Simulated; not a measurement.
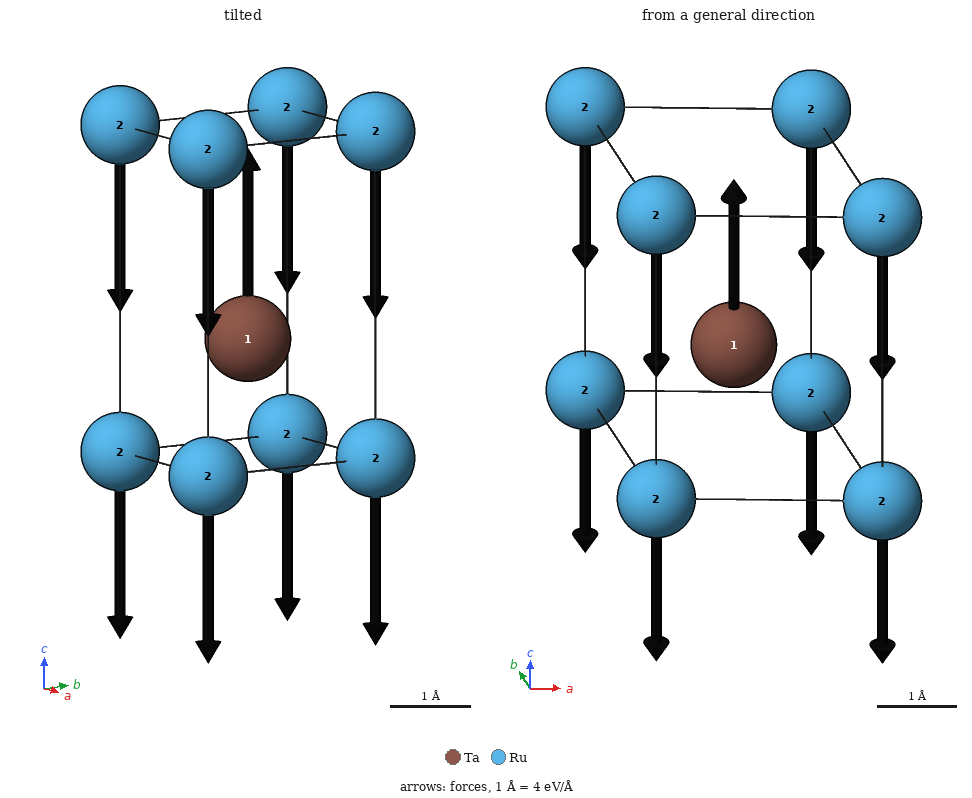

A spheres-only rendering, viewed slightly off an axis and from a general direction. One simulation cell is framed, with atoms on its boundary repeated. The arrows are the computed forces on the atoms.

System: TaRu. The numbers come from DFT PBEsol, scalar-relativistic, plane waves, PAW, using an energy cutoff of 420 eV, Brillouin-zone sampling on an 18×18×12 mesh, Gaussian smearing of 0.15 eV, no spin polarisation.

**Is this an equilibrium geometry?**

No. The atoms still feel forces of up to about 7.7 eV/Å, far above a usual threshold of 0.01 to 0.03 eV/Å.

**On which atom is the force largest?**

Ta1 and Ru2, about 7.7 eV/Å.

Provenance: a structure listed in the Materials Project. The cell was then strained or its atoms displaced on purpose. A calculation with the program used it as input.

Timing: the PBEsol single point behind this (2 atoms in its input) took 80 s of wall time on one thread of Intel Xeon at 2.5 GHz (Skylake/Cascade Lake), with a peak memory of 0.65 GiB. The host was shared, so the time is rough. The program was a development build.
